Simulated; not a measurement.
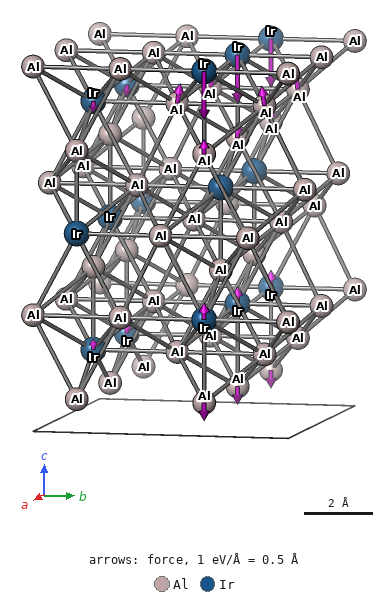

Starting geometry of a slab of composition Al3Ir (cut from the P6_3/mmc phase) with the computed forces as purple arrows. The picture is a ball-and-stick view of the 2 × 1 repeat of the cell, outlined in the plane, without the vacuum (origin shifted), seen slightly off an axis.

The slab is the (1 0 0) face of Al3Ir.

Theory: DFT PBE, scalar-relativistic, plane waves, PAW. Set-up: plane-wave cutoff 420 eV; k-point mesh 8 × 5 × 1; occupations gaussian; smearing width 0.1 eV; no spin polarisation; dipole correction; atoms relaxed in a fixed cell; force threshold 0.02 eV/Å; at most 60 steps.

**Is this structure relaxed? If not, where do the atoms go?**

It isn't relaxed: the largest force vector, on an Ir atom, is 2.93 eV/Å. The final displacements follow the starting forces only in part (cosine between the two patterns 0.70). The largest moves relative to the layer's centre, 0.30 Å, are those of Al atoms. Largest moves by element: Al 0.30 Å, Ir 0.23 Å. The lattice vectors keep their values. Among the contacts that change: Al–Ir 2.817 → 3.154 Å, Al–Ir 2.481 → 2.726 Å, Al–Ir 2.817 → 2.612 Å, Al–Al 2.817 → 2.982 Å. Bond angles that change, for instance: Al–Al–Al 127.7° → 121.2°, Al–Al–Al 99.4° → 95.5°, Al–Al–Ir 63.9° → 60.6°. After 5 accepted moves (6 points after the start) the energy has fallen by 0.874 eV per cell of the calculation. The largest force component goes from 2.9 to 0.0081 eV/Å. 1 step only repeated the SCF at the same geometry.

The PBE relaxation behind this (24 atoms in its input) took 2.3 min of wall time on 4 threads of Intel Xeon Platinum 8559C (Emerald Rapids), with a peak memory of 2.5 GiB. Command: `dft run input.yaml --threads 4 --pin off --max-ram 10240MiB --backend cpu --events-out ev --progress --plain --runs-dir out`. The host was shared, so the time is rough. The program was a development build.
